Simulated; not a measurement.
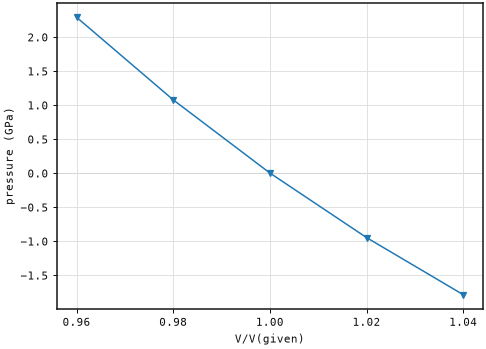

The figure shows the pressure against V/V(given).

Calculation: periodic Kohn-Sham DFT of a crystal at fixed atoms, scaled to the stated factor times the given cell; pressure positive in compression, energy less spherical unpolarised free atoms. Level: r2SCAN.

### For which of these solids was it computed?
A. RbH, Fm-3m (No. 225), 27.1 Å³/atom
B. MnV, Pm-3m (No. 221), 11.6 Å³/atom
C. AgCl, Fm-3m (No. 225), 21.3 Å³/atom
D. CsI, Pm-3m (No. 221), 50.8 Å³/atom

C, AgCl: pressure from −1.785 GPa to 2.292 GPa. The others give: CsI, pressure from −0.820 GPa to 0.205 GPa; RbH, pressure from −0.648 GPa to 0.803 GPa; MnV, pressure from −13.8 GPa to 17.4 GPa.

For CsI, limits of the calculation: no spin-orbit coupling on heavy atoms.

For MnV, limits of the calculation: PAW files made with PBE; run without spin, though Mn often carries a moment.

Time and hardware: 19 timed runs behind this (inputs of 2 atoms) took 6.2 to 46 s of wall time each (median 10 s), on one thread (processor not recorded). The program was a development build.
